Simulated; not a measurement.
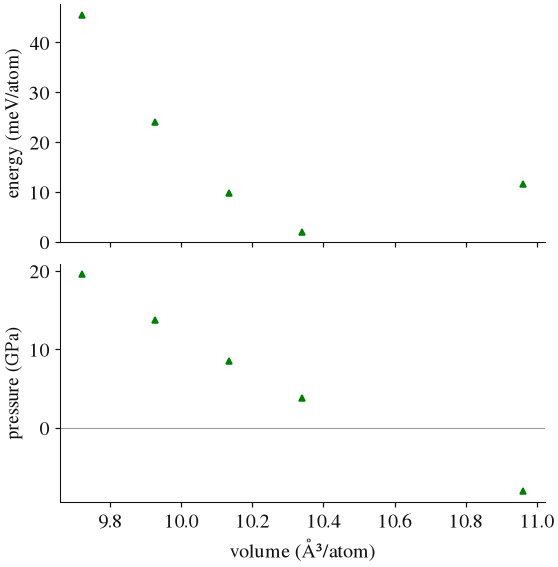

The picture above shows the energy and pressure against volume for SiC, space group P6_3mc (No. 186).

Cell as given: a = 3.076 Å, b = 3.076 Å, c = 5.048 Å, α = 90.00°, β = 90.00°, γ = 120.00°; 4 atoms.

Calculation: all-electron LAPW DFT, no spin polarisation; energies at scaled volumes of the given cell, shape and fractions fixed, counted from the fit's minimum, third-order Birch-Murnaghan fit. Level: PBE.

- k mesh: 10×10×5
- occupations: Fermi–Dirac
- smearing width: 0.05 eV
- potentials: all electron LAPW, scalar relativistic
- program settings: basis error eV/atom 0.001

The points at volume 10.55 Å³/atom and 10.75 Å³/atom are left out of the plot. What values does the calculation give there?

| volume (Å³/atom) | energy (meV/atom) | pressure (GPa) |
| --- | --- | --- |
| 10.55 | 0.06 | −0.61 |
| 10.75 | 3.44 | −4.54 |

Note: the atomic fractions, and in a volume scan the shape, are frozen while scaling, which makes layered, chain and framework solids too stiff.

The PBE equation of state behind this (4 atoms in its input) took 47 s (wall time) on 2 threads of Intel Xeon 6975P-C (Granite Rapids). The host was shared, so the time is rough. The program was a development build.
